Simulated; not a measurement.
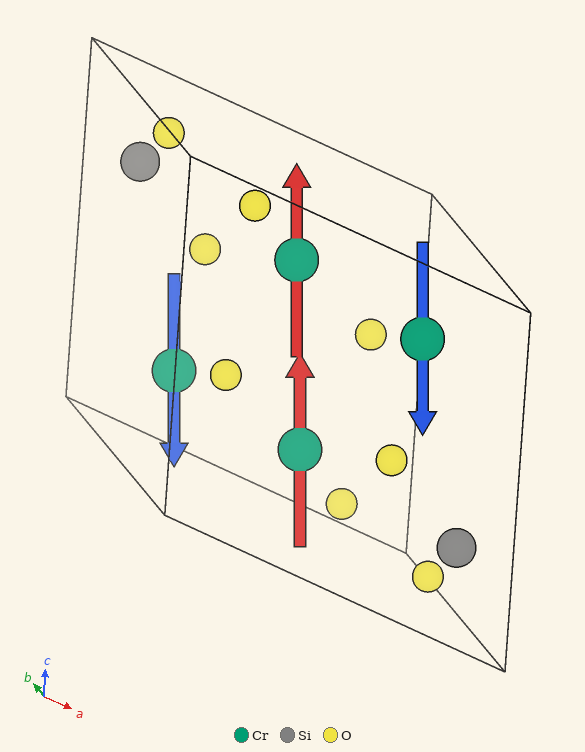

Shown here is a spheres-only view of the crystal, taken slightly off an axis. One cell (the run's own, in a reduced setting) is framed, with atoms on its boundary repeated. Arrows are the site magnetic moments above 0.25 μB (those induced on non-metal atoms are left out); longer means larger, and red and blue are up and down (without spin-orbit coupling the axis itself is arbitrary).

This is one of several states within 2 meV/atom of each other for Cr2SiO4. The calculation used DFT, PAW plane waves, PBE+U, with cutoff 420 eV, k-points about 0.35 Å⁻¹ apart, cold smearing of 0.032 eV, U_eff = 3.09 eV on Cr d, collinear spins.

> How are the moments ordered?

Antiferromagnetic (within this cell). Site moments: 2 Cr +3.0 μB and 2 Cr −3.0 μB. The net spin moment of the whole cell is 0.0 μB.

Note that this is a structure as deposited in the Crystallography Open Database, scaled to 104.2 % of the listed volume, and that it hasn't been relaxed. The program was used for an electronic-structure calculation on it.

Timing: the run behind this (14 atoms in its input) took 80 s on 2 threads (processor not recorded). The program was a development build.
